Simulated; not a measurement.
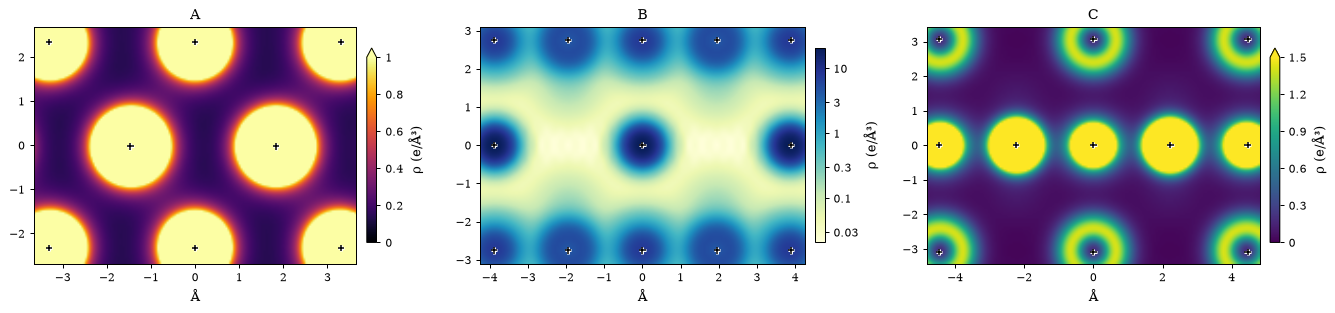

The valence pseudo-density of 3 systems, each on a plane through atoms (crosses mark nuclei in the plane).

All numbers below come from DFT PBE, scalar-relativistic, plane waves, PAW.

System 1: NaNbO3, the (110) plane of the conventional cell. Space group Pm-3m; computed pressure about 13 GPa in this cell.

```yaml
crystal:
  lattice:
    - [3.89530, 0.00000, 0.00000]
    - [0.00000, 3.89530, 0.00000]
    - [0.00000, 0.00000, 3.89530]
  atoms:
    - { symbol: Na, position: [0.00000, 0.00000, 0.00000] }
    - { symbol: Nb, position: [0.50000, 0.50000, 0.50000] }
    - { symbol: O, position: [0.50000, 0.50000, 0.00000] }
    - { symbol: O, position: [0.00000, 0.50000, 0.50000] }
    - { symbol: O, position: [0.50000, 0.00000, 0.50000] }
```

System 2: BaZrO3, the (110) plane of the conventional cell. Space group P4/mmm; computed pressure about −13 GPa in this cell.

System 3: InPd, the (011) plane of the conventional cell. Space group Pm; a cell that goes back to a database of computed crystals (as listed there, or changed since), not necessarily the ambient phase; not relaxed (largest force 0.7 eV/Å); computed without spin polarisation.

Match each panel to its system.

Answer. Panel A is system 3, InPd: the plane holds In and Pd. In–Pd (2.74 Å): ρ at the midpoint is about 0.3 e/Å³. Panel B is system 1, NaNbO3: the plane holds Na, Nb and O. Nb–O (1.95 Å): ρ is about 0.97 e/Å³ halfway. Panel C is system 2, BaZrO3: the plane holds Ba, Zr and O. Ba–O (3.08 Å): the density is about 0.12 e/Å³ at the midpoint.

Time and hardware: 3 timed runs behind this (PBE single point; inputs of 2 to 5 atoms) took 3.6 to 31 s of wall time each, on one thread of various AMD EPYC and Intel Xeon processors. Launch command: `dft run input.yaml --threads 1 --pin off --max-ram 2048MiB --backend cpu --events-out ev --progress --plain --runs-dir out`. The hosts were shared with other jobs. The program was a development build.
